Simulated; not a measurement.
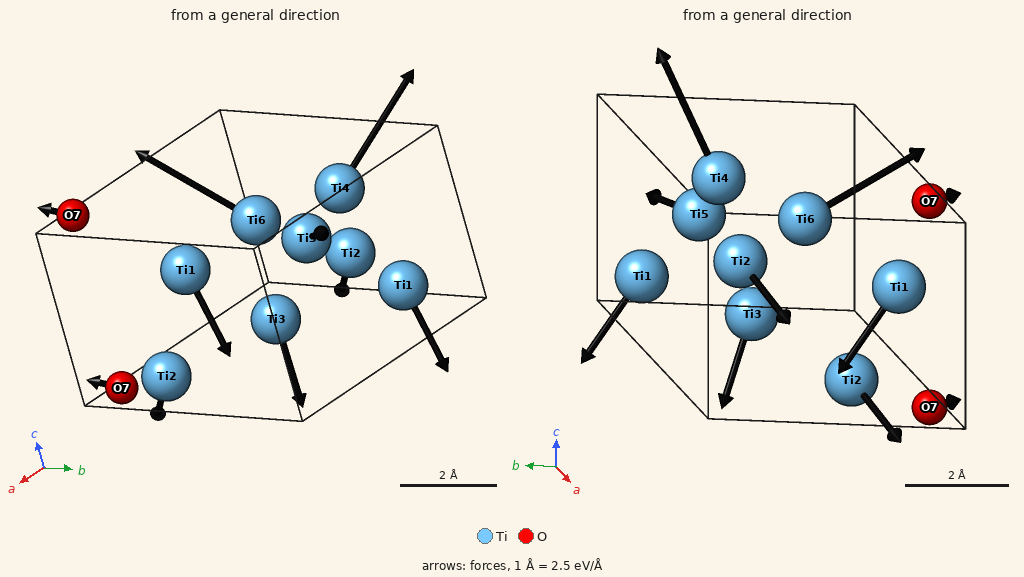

Drawn in the spheres-only manner and seen from two general directions. The outline marks the simulation cell. The arrows are the computed forces on the atoms.

System: Ti6O. The numbers come from DFT PBEsol, scalar-relativistic, plane waves, PAW, using an energy cutoff of 420 eV, 12×12×8 k-points, Gaussian smearing of 0.15 eV, no spin polarisation.

Judging by the arrows, is the geometry relaxed?

No. The atoms still feel forces of up to about 6.2 eV/Å, far above a usual threshold of 0.01 to 0.03 eV/Å.

Which atom feels the largest force?

Ti4 and Ti6, about 6.2 eV/Å.

The structure comes from a structure as deposited in the Crystallography Open Database. The cell was then strained or its atoms displaced on purpose. A calculation with the program used it as input.

Timing: the PBEsol single point behind this (7 atoms in its input) took 3.2 min (wall time) on 2 threads of Arm Neoverse V1, with a peak memory of 2 GiB. The host was shared with other jobs. The program was a development build.
